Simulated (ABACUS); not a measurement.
**Run report: SrO, band-structure run**

System: SrO (2 atoms in the cell).
Method: Kohn-Sham DFT of a periodic cell, LDA, PseudoDojo NC SR 0.4.1 LDA standard, no spin polarisation (ABACUS 3.10.1).

The structure derives from an entry of the Crystallography Open Database. It belongs to a series of runs on one base structure; here: bands on the converged density.

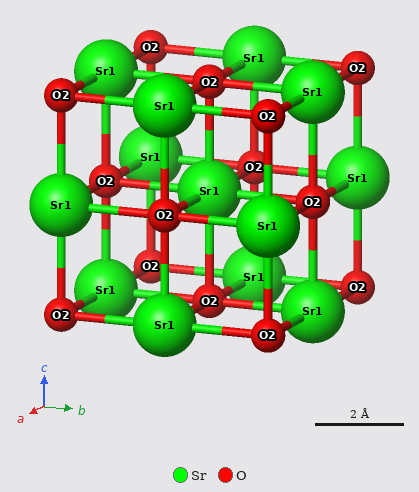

The structure as given in the input (ball-and-stick view of the cell 4 times as large as that of the calculation, set on its symmetry axes, seen slightly off an axis; atoms are numbered from 1 in the order of the input). Near neighbours in the crystal (not all of them lie inside the picture): Sr has 6 O at 2.57 Å; O has 6 Sr at 2.57 Å.

### Results in brief

```json
{"quantity": "outcome", "value": "converged"}
{"quantity": "space group (tolerance 0.01 Å)", "value": "Fm-3m (225)"}
{"quantity": "electrons treated", "value": "16"}
{"quantity": "Fermi energy of the self-consistent step", "value": "9.171 eV"}
{"quantity": "gap on the band path", "value": "3.16 eV"}
{"quantity": "hardware", "value": "4 threads of Intel Xeon @ 2.90GHz (Ice Lake), 16 GiB of memory available, shared host"}
{"quantity": "wall time", "value": "8.5 s (CPU time 34 s)"}
{"quantity": "peak memory", "value": "0.4 GiB"}
```

### Input
```
INPUT_PARAMETERS
suffix              SrO
calculation         nscf
basis_type          pw
pseudo_dir          ./
symmetry            -1
dft_functional      pz
ecutwfc             84.0
pseudo_rcut         10
nspin               1
nbands              18
ks_solver           dav
smearing_method     fd
smearing_sigma      0.00367493
scf_thr             1e-08
scf_nmax            100
mixing_type         broyden
mixing_beta         0.7
init_chg            file
pw_diag_thr         1e-07
out_band            1
kpar                4
```

### File STRU
```
ATOMIC_SPECIES
Sr 87.6200 Sr.upf
O 15.9990 O.upf

LATTICE_CONSTANT
1.8897261246

LATTICE_VECTORS
0.0000000000 2.5663000000 2.5663000000
2.5663000000 0.0000000000 2.5663000000
2.5663000000 2.5663000000 0.0000000000

ATOMIC_POSITIONS
Direct

Sr
0.0
1
0.5000000000 0.5000000000 0.5000000000 1 1 1

O
0.0
1
0.0000000000 0.0000000000 0.0000000000 1 1 1
```

### File KPT
```
K_POINTS
12
Line
0.00000000 0.00000000 0.00000000 10 // G
0.50000000 0.00000000 0.50000000 10 // X
0.50000000 0.25000000 0.75000000 10 // W
0.37500000 0.37500000 0.75000000 10 // K
0.00000000 0.00000000 0.00000000 10 // G
0.50000000 0.50000000 0.50000000 10 // L
0.62500000 0.25000000 0.62500000 10 // U
0.50000000 0.25000000 0.75000000 10 // W
0.50000000 0.50000000 0.50000000 10 // L
0.37500000 0.37500000 0.75000000 1 // K
0.62500000 0.25000000 0.62500000 10 // U
0.50000000 0.00000000 0.50000000 1 // X
```

Command:
```bash
OMP_NUM_THREADS=1 mpirun -np 4 abacus > log
```

### What the program printed
```
ABACUS v3.10.1

               Atomic-orbital Based Ab-initio Computation at UStc

 ------------------------------------------------------------------------------------

 READING GENERAL INFORMATION
                           global_out_dir = OUT.SrO/
                           global_in_card = INPUT
                               pseudo_dir = ./
                              orbital_dir =
                                    DSIZE = 4
                                    GSIZE = 1

 READING UNITCELL INFORMATION
                                    ntype = 2
                  lattice constant (Bohr) = 1.88973
              lattice constant (Angstrom) = 1

 READING ATOM TYPE 1
                               atom label = Sr
                      L=0, number of zeta = 1
                      L=1, number of zeta = 1
                      L=2, number of zeta = 1
             number of atom for this type = 1

 READING ATOM TYPE 2
                               atom label = O
                      L=0, number of zeta = 1
                      L=1, number of zeta = 1
                      L=2, number of zeta = 1
             number of atom for this type = 1

                        TOTAL ATOM NUMBER = 2
DIRECT COORDINATES
    atom                   x                   y                   z     mag                  vx                  vy                  vz
taud_Sr1            0.5000000000        0.5000000000        0.5000000000  0.0000        0.0000000000        0.0000000000        0.0000000000
taud_O1            0.0000000000        0.0000000000        0.0000000000  0.0000        0.0000000000        0.0000000000        0.0000000000

                          Volume (Bohr^3) = 228.112
                             Volume (A^3) = 33.8027

 Lattice vectors: (Cartesian coordinate: in unit of a_0)
                   +0             +2.5663             +2.5663
              +2.5663                  +0             +2.5663
              +2.5663             +2.5663                  +0
 Reciprocal vectors: (Cartesian coordinate: in unit of 2 pi/a_0)
            -0.194833           +0.194833           +0.194833
            +0.194833           -0.194833           +0.194833
            +0.194833           +0.194833           -0.194833
 The esolver type has been set to : ksdft_pw

                PAO radial cut off (Bohr) = 10

 Read in pseudopotential file is Sr.upf
                     pseudopotential type = NC
          exchange-correlation functional = SLAPWNOGXNOGC
                 nonlocal core correction = 1
                        valence electrons = 10
                                     lmax = 2
                           number of zeta = 3
                     number of projectors = 6
                           L of projector = 0
                           L of projector = 0
                           L of projector = 1
                           L of projector = 1
                           L of projector = 2
                           L of projector = 2
 XC functional updated to : pz
          exchange-correlation functional = PZ
                PAO radial cut off (Bohr) = 10

 Read in pseudopotential file is O.upf
                     pseudopotential type = NC
          exchange-correlation functional = SLA PW NOGXNOGC
                 nonlocal core correction = 1
                        valence electrons = 6
                                     lmax = 2
                           number of zeta = 2
                     number of projectors = 5
                           L of projector = 0
                           L of projector = 0
                           L of projector = 1
                           L of projector = 1
                           L of projector = 2
 XC functional updated to : pz
          exchange-correlation functional = PZ
     initial pseudo atomic orbital number = 9

 SETUP THE ELECTRONS NUMBER
            electron number of element Sr = 10
      total electron number of element Sr = 10
             electron number of element O = 6
       total electron number of element O = 6
            AUTOSET number of electrons:  = 16
                           occupied bands = 8
                                   NBANDS = 18
                                   NLOCAL = 18

%%%%%%%%%%%%%%%%%%%%%%%%%%%%%%%%%%%%%%%%%%%%%%%%%%%%%%%%%%%%%%%%%%%%%%%%%%%%%%%%%%%%%%%%%%%%%%%%%%%%%%%%%%
 Warning: the number of valence electrons in pseudopotential > 2 for Sr: [Kr] 5s2
 Pseudopotentials with additional electrons can yield (more) accurate outcomes, but may be less efficient.
 If you're confident that your chosen pseudopotential is appropriate, you can safely ignore this warning.
%%%%%%%%%%%%%%%%%%%%%%%%%%%%%%%%%%%%%%%%%%%%%%%%%%%%%%%%%%%%%%%%%%%%%%%%%%%%%%%%%%%%%%%%%%%%%%%%%%%%%%%%%%

 SETUP THE PLANE WAVE BASIS
 energy cutoff for charge/potential (unit:Ry) = 336
            fft grid for charge/potential = [ 45, 45, 45 ]
                        fft grid division = [ 1, 1, 1 ]
        big fft grid for charge/potential = [ 45, 45, 45 ]
                                     nbxx = 91125
                                     nrxx = 91125

 SETUP PLANE WAVES FOR CHARGE/POTENTIAL
                    number of plane waves = 23589
                         number of sticks = 1075

 PARALLEL PW FOR CHARGE/POTENTIAL
     PROC   COLUMNS(POT)             PW
        1           1075          23589
 --------------- sum -------------------
        1           1075          23589
                            number of |g| = 269
                                  max |g| = 30.3679
                                  min |g| = 0

----------- Double Check Mixing Parameters Begin ------------
mixing_type: broyden
mixing_beta: 0.7
mixing_gg0: 1
mixing_gg0_min: 0.1
mixing_ndim: 8
----------- Double Check Mixing Parameters End ------------

 SETUP K-POINTS
                                    nspin = 1
                                   nkstot = 102
K-POINTS DIRECT COORDINATES
 KPOINTS    DIRECT_X    DIRECT_Y    DIRECT_Z  WEIGHT
       1  0.00000000  0.00000000  0.00000000  1.0000
       2  0.05000000  0.00000000  0.05000000  1.0000
       3  0.10000000  0.00000000  0.10000000  1.0000
       4  0.15000000  0.00000000  0.15000000  1.0000
       5  0.20000000  0.00000000  0.20000000  1.0000
       6  0.25000000  0.00000000  0.25000000  1.0000
       7  0.30000000  0.00000000  0.30000000  1.0000
       8  0.35000000  0.00000000  0.35000000  1.0000
       9  0.40000000  0.00000000  0.40000000  1.0000
      10  0.45000000  0.00000000  0.45000000  1.0000
      11  0.50000000  0.00000000  0.50000000  1.0000
      12  0.50000000  0.02500000  0.52500000  1.0000
      13  0.50000000  0.05000000  0.55000000  1.0000
      14  0.50000000  0.07500000  0.57500000  1.0000
      15  0.50000000  0.10000000  0.60000000  1.0000
      16  0.50000000  0.12500000  0.62500000  1.0000
      17  0.50000000  0.15000000  0.65000000  1.0000
      18  0.50000000  0.17500000  0.67500000  1.0000
      19  0.50000000  0.20000000  0.70000000  1.0000
      20  0.50000000  0.22500000  0.72500000  1.0000
      21  0.50000000  0.25000000  0.75000000  1.0000
      22  0.48750000  0.26250000  0.75000000  1.0000
      23  0.47500000  0.27500000  0.75000000  1.0000
      24  0.46250000  0.28750000  0.75000000  1.0000
      25  0.45000000  0.30000000  0.75000000  1.0000
      26  0.43750000  0.31250000  0.75000000  1.0000
      27  0.42500000  0.32500000  0.75000000  1.0000
      28  0.41250000  0.33750000  0.75000000  1.0000
      29  0.40000000  0.35000000  0.75000000  1.0000
      30  0.38750000  0.36250000  0.75000000  1.0000
[... 72 further k points ...]

           k-point number in this process = 26
       minimum distributed K point number = 25

[... K-POINTS CARTESIAN COORDINATES: 26 rows ...]

[... K-POINTS DIRECT COORDINATES: 26 rows ...]

 SETUP PLANE WAVES FOR WAVE FUNCTIONS
     energy cutoff for wavefunc (unit:Ry) = 84
              fft grid for wave functions = [ 45, 45, 45 ]
                    number of plane waves = 3719
                         number of sticks = 313

 PARALLEL PW FOR WAVE FUNCTIONS
     PROC   COLUMNS(POT)             PW
        1            313           3719
 --------------- sum -------------------
        1            313           3719

 SETUP NONLOCAL PSEUDOPOTENTIALS IN PLANE WAVE BASIS
 Sr non-local projectors:
 projector 1 L=0
 projector 2 L=0
 projector 3 L=1
 projector 4 L=1
 projector 5 L=2
 projector 6 L=2
 O non-local projectors:
 projector 1 L=0
 projector 2 L=0
 projector 3 L=1
 projector 4 L=1
 projector 5 L=2
      TOTAL NUMBER OF NONLOCAL PROJECTORS = 31

 Init Non-Local PseudoPotential table :
 Init Non-Local-Pseudopotential done.

                                     npwx = 2996

 Make real space PAO into reciprocal space.
       max mesh points in Pseudopotential = 1001
     dq(describe PAO in reciprocal space) = 0.01
                                    max q = 1104

 number of pseudo atomic orbitals for Sr is 3
WARNING: norm of atomic wavefunction # 3 of atomic type Sr is 0.998224, renormalized

 number of pseudo atomic orbitals for O is 2

 -------------------------------------------
 NONSELF-CONSISTENT
 -------------------------------------------
                                 init_chg = file
 try to read charge from file
 Read in the charge density: OUT.SrO//SrO-CHARGE-DENSITY.restart

 PW ALGORITHM --------------- ION=   1  ELEC=   1--------------------------------
 k(1/102) Iter steps (avg)=12 threshold=1e-07
 k(2/102) Iter steps (avg)=15 threshold=1e-07
 k(3/102) Iter steps (avg)=16 threshold=1e-07
 k(4/102) Iter steps (avg)=15 threshold=1e-07
 k(5/102) Iter steps (avg)=14 threshold=1e-07
 k(6/102) Iter steps (avg)=13 threshold=1e-07
 k(7/102) Iter steps (avg)=12 threshold=1e-07
 k(8/102) Iter steps (avg)=14 threshold=1e-07
 k(9/102) Iter steps (avg)=18 threshold=1e-07
 k(10/102) Iter steps (avg)=17 threshold=1e-07
 k(11/102) Iter steps (avg)=16 threshold=1e-07
 k(12/102) Iter steps (avg)=17 threshold=1e-07
 k(13/102) Iter steps (avg)=17 threshold=1e-07
 k(14/102) Iter steps (avg)=15 threshold=1e-07
 k(15/102) Iter steps (avg)=16 threshold=1e-07
 k(16/102) Iter steps (avg)=15 threshold=1e-07
 k(17/102) Iter steps (avg)=16 threshold=1e-07
 k(18/102) Iter steps (avg)=15 threshold=1e-07
 k(19/102) Iter steps (avg)=15 threshold=1e-07
 k(20/102) Iter steps (avg)=17 threshold=1e-07
 k(21/102) Iter steps (avg)=13 threshold=1e-07
 k(22/102) Iter steps (avg)=17 threshold=1e-07
 k(23/102) Iter steps (avg)=17 threshold=1e-07
 k(24/102) Iter steps (avg)=16 threshold=1e-07
 k(25/102) Iter steps (avg)=17 threshold=1e-07
 k(26/102) Iter steps (avg)=17 threshold=1e-07
[... levels at 26 k points of this process ...]

 Density error is 0.00000000000
                          Error Threshold = 1.00000000000e-07
----------------------------------------------------------
     Energy           Rydberg                 eV
----------------------------------------------------------
 E_KohnSham     -101.7759205915      -1384.7324392403
 E_KS(sigma->0) -101.7759205915      -1384.7324392403
 E_Harris       -101.7759205915      -1384.7324392403
 E_band         -4.3616136696        -59.3427983811
 E_one_elec     -15.3930404356       -209.4330594688
 E_Hartree      16.4368929613        223.6354016896
 E_xc           -25.0495918430       -340.8171816389
 E_Ewald        -77.7701812742       -1058.1175998222
 E_entropy(-TS) -0.0000000000        -0.0000000000
 E_descf        0.0000000000         0.0000000000
 E_exx          0.0000000000         0.0000000000
 E_Fermi        0.6813429588         9.2701465321
----------------------------------------------------------

 charge density convergence is achieved
 final etot is -1384.7324392 eV
 EFERMI = 9.2701465321 eV

 STATE ENERGY(eV) AND OCCUPATIONS    NSPIN == 1
 1/26 kpoint (Cartesian) = 0.0000 0.0000 0.0000 (2975 pws)
       1       -24.4035      0.0196078
       2       -7.03886      0.0196078
       3       -6.04991      0.0196078
       4       -6.04991      0.0196078
       5       -6.04991      0.0196078
       6        7.67302      0.0196078
       7        7.67302      0.0196078
       8        7.67302      0.0196078
       9        11.5300    4.61003e-22
      10        13.8583    2.75725e-42
      11        13.8583    2.75725e-42
      12        13.8583    2.75725e-42
      13        16.1026    8.84502e-62
      14        16.1026    8.84502e-62
      15        19.9254        0.00000
      16        30.6580        0.00000
      17        30.6580        0.00000
      18        30.6580        0.00000

 2/26 kpoint (Cartesian) = 0.0000 0.019483 0.0000 (2939 pws)
       1       -24.3988      0.0196078
       2       -7.14869      0.0196078
       3       -6.05973      0.0196078
       4       -6.05973      0.0196078
       5       -5.93816      0.0196078
       6        7.50196      0.0196078
       7        7.65965      0.0196078
       8        7.65965      0.0196078
       9        11.6911    1.83636e-23
      10        13.7207    4.31746e-41
      11        13.9696    2.97761e-43
      12        13.9696    2.97759e-43
      13        16.1380    4.35725e-62
      14        16.2491    4.72001e-63
      15        20.1623        0.00000
      16        30.5388        0.00000
      17        30.5488        0.00000
      18        30.5488        0.00000

 3/26 kpoint (Cartesian) = 0.0000 0.038967 0.0000 (2958 pws)
       1       -24.3852      0.0196078
       2       -7.37152      0.0196078
       3       -6.08816      0.0196078
       4       -6.08816      0.0196078
       5       -5.71732      0.0196078
       6        7.10864      0.0196078
       7        7.62560      0.0196078
       8        7.62560      0.0196078
       9        12.0769    8.19586e-27
      10        13.3654    5.26723e-38
      11        14.2922    4.69062e-46
      12        14.2922    4.69062e-46
      13        16.2427    5.36500e-63
      14        16.6534    1.45378e-66
      15        20.8142        0.00000
      16        30.0342        0.00000
      17        30.0342        0.00000
      18        30.2235        0.00000

 4/26 kpoint (Cartesian) = 0.0000 0.058450 0.0000 (2958 pws)
       1       -24.3641      0.0196078
       2       -7.59137      0.0196078
       3       -6.13223      0.0196078
       4       -6.13223      0.0196078
       5       -5.52375      0.0196078
       6        6.69762      0.0196078
       7        7.58513      0.0196078
       8        7.58513      0.0196078
       9        12.5466    6.81417e-31
      10        12.9020    5.57438e-34
      11        14.7965    1.95385e-50
      12        14.7965    1.95385e-50
      13        16.4122    1.80896e-64
      14        17.2083    2.20084e-71
      15        21.7672        0.00000
      16        29.0199        0.00000
      17        29.0199        0.00000
      18        29.7056        0.00000

 5/26 kpoint (Cartesian) = 0.0000 0.077933 0.0000 (2946 pws)
       1       -24.3375      0.0196078
       2       -7.75902      0.0196078
       3       -6.18741      0.0196078
       4       -6.18741      0.0196078
       5       -5.43044      0.0196078
       6        6.41072      0.0196078
       7        7.55265      0.0196078
       8        7.55265      0.0196078
       9        12.4175    9.01392e-30
      10        13.0415    3.42880e-35
      11        15.4414    4.89327e-56
      12        15.4414    4.89327e-56
      13        16.6381    1.97212e-66
      14        17.7525    4.12876e-76
      15        22.9262        0.00000
      16        27.8735        0.00000
      17        27.8735        0.00000
      18        28.4569        0.00000

 6/26 kpoint (Cartesian) = 0.0000 0.097417 0.0000 (2906 pws)
       1       -24.3082      0.0196078
       2       -7.85222      0.0196078
       3       -6.24813      0.0196078
       4       -6.24813      0.0196078
       5       -5.47272      0.0196078
       6        6.31521      0.0196078
       7        7.53697      0.0196078
       8        7.53697      0.0196078
       9        11.9638    7.87072e-26
      10        13.5532    1.23122e-39
      11        16.1789    1.92190e-62
      12        16.1789    1.92190e-62
      13        16.9074    9.03568e-69
      14        18.1259    2.35535e-79
      15        24.2243        0.00000
      16        26.7862        0.00000
      17        26.7862        0.00000
      18        26.7943        0.00000

[... levels at 20 further k points ...]

 --------------------------------------------
 !FINAL_ETOT_IS -1384.732439240316 eV
 --------------------------------------------

 Output bands in file: OUT.SrO/BANDS_1.dat
```

### Standard output
```
ABACUS v3.10.1

               Atomic-orbital Based Ab-initio Computation at UStc

 dft_functional readin is: pz
 dft_functional in pseudopot file is: SLAPWNOGXNOGC
 Please make sure this is what you need
 dft_functional readin is: pz
 dft_functional in pseudopot file is: SLA PW NOGXNOGC
 Please make sure this is what you need

%%%%%%%%%%%%%%%%%%%%%%%%%%%%%%%%%%%%%%%%%%%%%%%%%%%%%%%%%%%%%%%%%%%%%%%%%%%%%%%%%%%%%%%%%%%%%%%%%%%%%%%%%
 Warning: the number of valence electrons in pseudopotential > 2 for Sr: [Kr] 5s2
 Pseudopotentials with additional electrons can yield (more) accurate outcomes, but may be less efficient.
 If you're confident that your chosen pseudopotential is appropriate, you can safely ignore this warning.
%%%%%%%%%%%%%%%%%%%%%%%%%%%%%%%%%%%%%%%%%%%%%%%%%%%%%%%%%%%%%%%%%%%%%%%%%%%%%%%%%%%%%%%%%%%%%%%%%%%%%%%%%

 UNIFORM GRID DIM        : 45 * 45 * 45
 UNIFORM GRID DIM(BIG)   : 45 * 45 * 45
 ---------------------------------------------------------
 ---------------------------------------------------------
 SPIN    KPOINTS         PROCESSORS  THREADS
 1       102             4           4
 ---------------------------------------------------------
 Use plane wave basis
 ---------------------------------------------------------
 ELEMENT NATOM       XC
 Sr      1
 O       1
 ---------------------------------------------------------
 Initial plane wave basis and FFT box
 ---------------------------------------------------------
 -------------------------------------------
 NONSELF-CONSISTENT :
 -------------------------------------------
 START CHARGE      : file
 ITER       ETOT/eV          EDIFF/eV         DRHO     TIME/s
 DA1     -1.38473244e+03   0.00000000e+00   0.0000e+00   8.09
```
